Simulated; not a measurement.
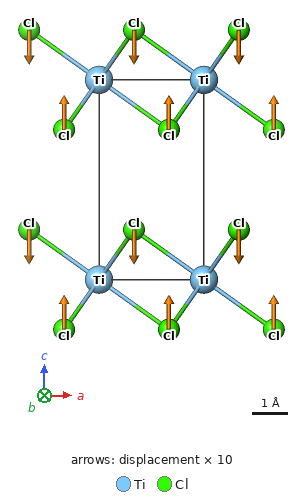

This is a relaxation of solid TiCl$_{2}$ (set up in P-3m1). The starting structure is drawn; orange arrows show the displacements (the part carried along by the change of the cell is left out), 10 times their true length.

The picture is a ball-and-stick view of the cell of the calculation, seen along the b axis.

Level of theory: DFT PBEsol, scalar-relativistic, plane waves, PAW. Settings: plane-wave cutoff 420 eV; k-point mesh 15 × 15 × 8; occupations gaussian; smearing width 0.1 eV; collinear spin; cell and atoms relaxed; force threshold 0.005 eV/Å; at most 80 steps.

Q: Atoms of which element are displaced furthest, and by how much?

A: Chlorine: up to 0.10 Å, against 0.00 Å for titanium.

Q: Describe the change and its energy.

A: Over 10 accepted moves (13 points after the start) the energy falls by 97.8 meV per atom. The largest force component goes from 0.33 to 0.00054 eV/Å. The pressure goes from −3.37 to 0.01 GPa. The line search rejected the trial step at point 3 of the run, counted from 0. The SCF was repeated twice at an unchanged geometry on a basis and grid sized afresh for the cell, which shifted the energy by 0.6 meV per atom at most. The largest moves relative to the cell, 0.10 Å, are those of Cl atoms. Ti stays in place. The drawn cell changes as follows: a = b 3.561 → 3.217 Å (−9.7 %), c 5.875 → 6.765 Å (+15.1 %); the volume changes by −6.0 %. Among the contacts that change: Cl–Ti 2.527 → 2.444 Å. Bond angles that change, for instance: Ti–Cl–Ti 89.6° → 82.3°, Cl–Ti–Cl 90.4° → 97.7°, Cl–Ti–Cl 89.6° → 82.3°. The space group stays P-3m1 (No. 164). The program noted that the starting moments weren't kept. The run took roughly 5 core-minutes on a shared host.
